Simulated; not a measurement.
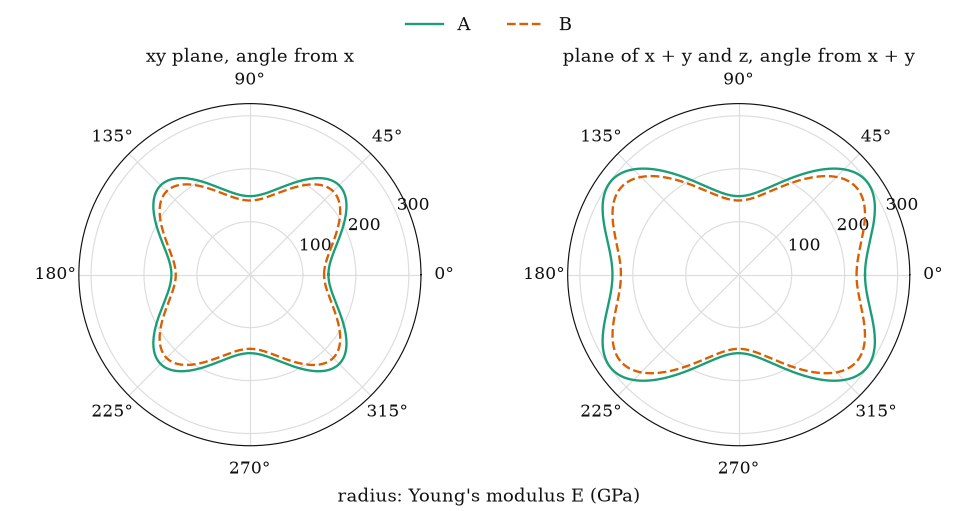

The figure compares two calculations of the directional Young's modulus. The first is for AgPt₃, space group Pm-3m (No. 221).

Structure:
```xyz
4
Lattice="3.9033 0.0000 0.0000 0.0000 3.9033 0.0000 0.0000 0.0000 3.9033" Properties=species:S:1:pos:R:3 pbc="T T T"
Ag    0.0000    0.0000    0.0000
Pt    0.0000    1.9516    1.9516
Pt    1.9516    0.0000    1.9516
Pt    1.9516    1.9516    0.0000
```

Method: elastic stress-strain coefficients at zero temperature from small strains of the given cell, Voigt order xx yy zz yz xz xy, Cartesian axes of the cell vectors; plane waves with PAW datasets, Γ-centred k mesh. Level: LDA, no spin polarisation.

| setting | value |
| --- | --- |
| wave cutoff | 420 eV |
| k mesh | 12×12×12 |
| occupations | Fermi–Dirac |
| smearing width | 0.15 eV |
| ions | relaxed |
| strain amplitude | 0.005 |

In the second, the cell is compressed by 1.4 % in volume, to 14.66 Å³/atom.

Which of A and B is the second calculation, and what did the change do?

A. The bulk modulus rises from 268.8 to 290.1 GPa (+7.9 %), the shear modulus rises from 77.3 to 82.8 GPa (+7.1 %), the least Young's modulus over all directions rises from 140.0 to 148.3 GPa (+5.9 %) and the largest rises from 276.8 to 299.1 GPa (+8.1 %). The shift of the bulk modulus amounts to a pressure derivative K′ = −d ln K/d ln V of 5.33.

For both, limits of the calculation: metal sensitive to the k mesh.

Of two timed runs behind this (LDA elastic-constant; inputs of 4 atoms), the shorter needed 2.6 min of wall time and the longer 2.9 min, on one thread of Arm Neoverse V1. Launch command: `dft run input.yaml --threads 1 --pin off --max-ram 3072MiB --backend cpu --events-out ev --progress --plain --runs-dir out`. The hosts were shared, so the times are rough. The program was a development build.
